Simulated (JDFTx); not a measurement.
# A series of single points on Ni

System: Ni (1 atom in the cell).
Method: Kohn-Sham DFT of a periodic cell, PBE, PseudoDojo-SR-PBE-0.5-standard, spin-polarised (JDFTx 1.7.0 (patched build)).

The 7 runs differ only in the geometry, by an even scaling of the cell at fixed fractional positions. The structure derives from a Materials Project entry.

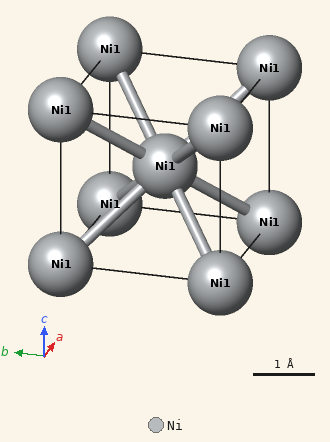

Figure 1. The structure of run 4 (ball-and-stick view of the cell 2 times as large as that of the calculation, set on its symmetry axes, seen at an oblique angle; atoms are numbered from 1 in the order of the input).

## Input of run 4
```
lattice \
   -2.6148432727     2.6148432727     2.6148432727 \
    2.6148432727    -2.6148432727     2.6148432727 \
    2.6148432727     2.6148432727    -2.6148432727
coords-type Lattice
ion Ni     0.0000000000     0.0000000000     0.0000000000 1

ion-species pseudo/Ni.upf
elec-cutoff 49
elec-ex-corr gga-PBE
kpoint-folding 13 13 13
elec-smearing Fermi 0.0018374661
elec-n-bands 15
spintype z-spin
initial-magnetic-moments Ni 1
elec-initial-magnetization 1 no
electronic-SCF nIterations 100 energyDiffThreshold 1e-09
electronic-minimize nIterations 30 energyDiffThreshold 1e-7
forces-output-coords Cartesian

dump-name run.$VAR
dump End Ecomponents EigStats BandEigs Kpoints Forces Stress
```

Command:
```bash
jdftx -c 1 -i Ni.in -o Ni.out
```

Lattice vectors (Å) and fractional positions of run 4:
```
  -1.383715    1.383715    1.383715
   1.383715   -1.383715    1.383715
   1.383715    1.383715   -1.383715
Ni  0.000000  0.000000  0.000000
```

Run 5 differs from it as follows:
```diff
-   -2.6148432727     2.6148432727     2.6148432727 \
-    2.6148432727    -2.6148432727     2.6148432727 \
-    2.6148432727     2.6148432727    -2.6148432727
+   -2.6321606203     2.6321606203     2.6321606203 \
+    2.6321606203    -2.6321606203     2.6321606203 \
+    2.6321606203     2.6321606203    -2.6321606203
```

## Results, with one run withheld

| run | volume per atom (Å³) | free energy per atom, from the lowest run given (meV) | pressure (GPa) |
| --- | --- | --- | --- |
| 1 | 9.962 | 72.61 | 24.32 |
| 2 | 10.174 | 44.47 | 18.26 |
| 3 | 10.385 | 23.89 | 12.85 |
| 4 | 10.597 | 10.05 | 8.05 |
| 5 | 10.809 | ? | ? |
| 6 | 11.021 | 0.00 | −0.14 |
| 7 | 11.233 | 2.46 | −3.55 |

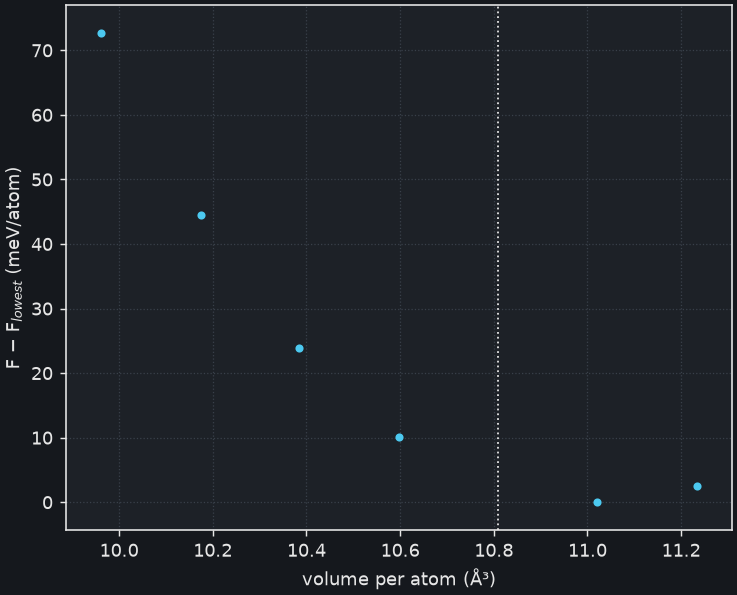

Figure 2. Free energy per atom of the runs given; the dotted line marks run 5.

Estimate the energy of run 5 from the others.

A cubic polynomial in V^(−2/3) (the Birch–Murnaghan form), fitted to the 6 runs given, misses them by at most 0.04 meV per atom. With x = V^(−2/3) − 0.20794 Å⁻², it reads F = 12.815 + 4364.6 x + 3.7481e+05 x² + 7.2091e+05 x³ (meV per atom). At run 5 it gives 2.31 meV per atom, and the run itself gives 2.33. The slope of the fit gives a pressure −dF/dV of 3.74 GPa there, and the run prints 3.70 GPa. The fit has its minimum at 11.013 Å³ per atom, where V d²F/dV² gives 191 GPa: the bulk modulus at this level, since symmetry fixes the shape and the positions.

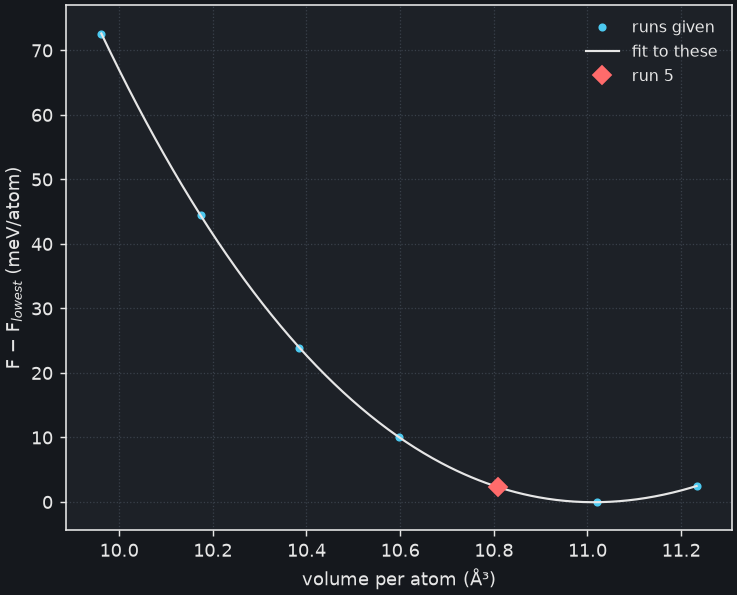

Figure 3. The fit and the withheld run.

## Some lines of the output (run 5)
```
[...]
unit cell volume = 72.9453
     Etot =     -164.1417075864344497
        F =     -164.1422514971318662
	HOMO-LUMO gap: +0.000600
	Optical gap  : +0.003915 at state 165 ( [ +0.384615 +0.461538 -0.461538 ] spin -1 )
```

Time and hardware: 7 timed runs behind this (PBE equation of state) took 38 to 43 s of wall time each (median 40 s), on one thread of Intel Xeon 6975P-C (Granite Rapids). The hosts were shared with other jobs.
